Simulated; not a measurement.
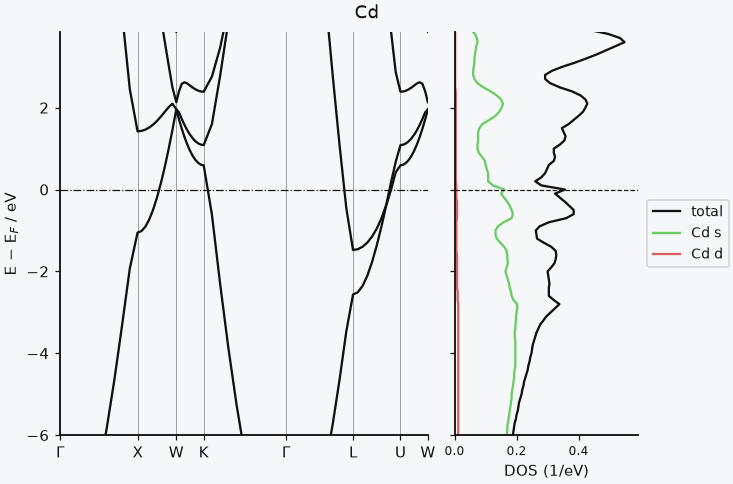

Band structure and density of states of fcc Cd, space group Fm-3m, 1 atom in the primitive cell (cubic a = 4.436 Å). r2SCAN, all-electron LAPW, inner shells corrected to Dirac's equation, collinear spin, random start that ends with little or no moment, no spin-orbit coupling, 10×10×10 k mesh in the self-consistent step, Fermi-Dirac smearing of 0.1 eV. Energies are counted from the Fermi level. The path runs straight from each named point to the next. The partial curves are projected on atomic shells; they sum to less than the total at higher energies, where shells that weren't projected contribute.

A metal: 2 bands cross the Fermi level along this path. Bands cross the Fermi level on X–W, K–Γ, Γ–L and L–U, and not on Γ–X, W–K and U–W. The density of states at the Fermi level is about 0.31 per eV and cell (mean within 0.25 eV).

The density of states comes from the program's own step for it, whose mesh and broadening can differ from those of the self-consistent step. This isn't the form of Cd at room conditions, which is hcp. Bands are joined in order of energy, so crossings between the computed points show as kinks or gaps.

Cost: the run behind this took 28 s of wall time on one thread of Arm Neoverse V1, with a peak memory of 0.37 GiB. Launch command: `dft run input.yaml --threads 1 --pin off --max-ram 2560MiB --backend cpu --events-out ev --progress --plain --runs-dir out`. The host was shared, so the time is rough. The program was a development build.
